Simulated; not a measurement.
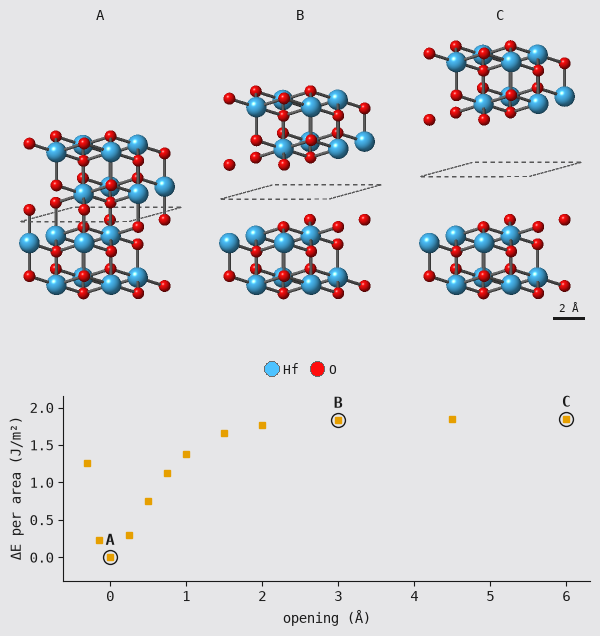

A scan of solid HfO2 (Fm-3m): the crystal is pulled apart rigidly along the normal of the (1 1 1) plane of the conventional cell, at a cut between a plane of O below and one of O above, 1.47 Å apart. One cut stands in each cell, which starts 8.8 Å high; nothing is relaxed, and the dashed outline marks the cut. The lettered frames are marked on the plot. Style: ball-and-stick. Shown: the layers on both sides of the cut, from the side, nearly along the cut plane.

Method: DFT PBE, scalar-relativistic, plane waves, PAW. Set-up: plane-wave cutoff 420 eV; k-point mesh 7 × 7 × 3; occupations gaussian; smearing width 0.05 eV; no spin polarisation. Energies (free energies at the smearing named) are counted from the relaxed crystal.

### Describe the profile.

At the widest opening, 6.00 Å, the energy has risen by 1.845 J/m², where the curve has levelled off: this is the ideal work of separation, the sum of the two unrelaxed surface energies of a slab 8.8 Å thick. The steepest rise lies between 0.25 Å and 0.50 Å, with a mean traction of about 18 GPa. Pressing the cut together by 0.30 Å costs 1.265 J/m².

The computed points:

```csv
opening (Å),ΔE per area (J/m²)
−0.30,1.265
−0.15,0.230
0.00,0.000
0.25,0.294
0.50,0.753
0.75,1.124
1.00,1.381
1.50,1.657
2.00,1.767
3.00,1.831
4.50,1.844
6.00,1.845
```

Timing: 12 of the runs behind this (PBE single point; inputs of 9 atoms) needed 3.9 to 9.5 s of wall time each (median 4.9 s), on 2 threads of Intel Xeon Platinum 8375C (Ice Lake). Launch command: `dft run input.yaml --threads 2 --pin off --max-ram 5120MiB --backend cpu --events-out ev --progress --plain --runs-dir out`. The hosts were shared, so the times are rough. The program was a development build.
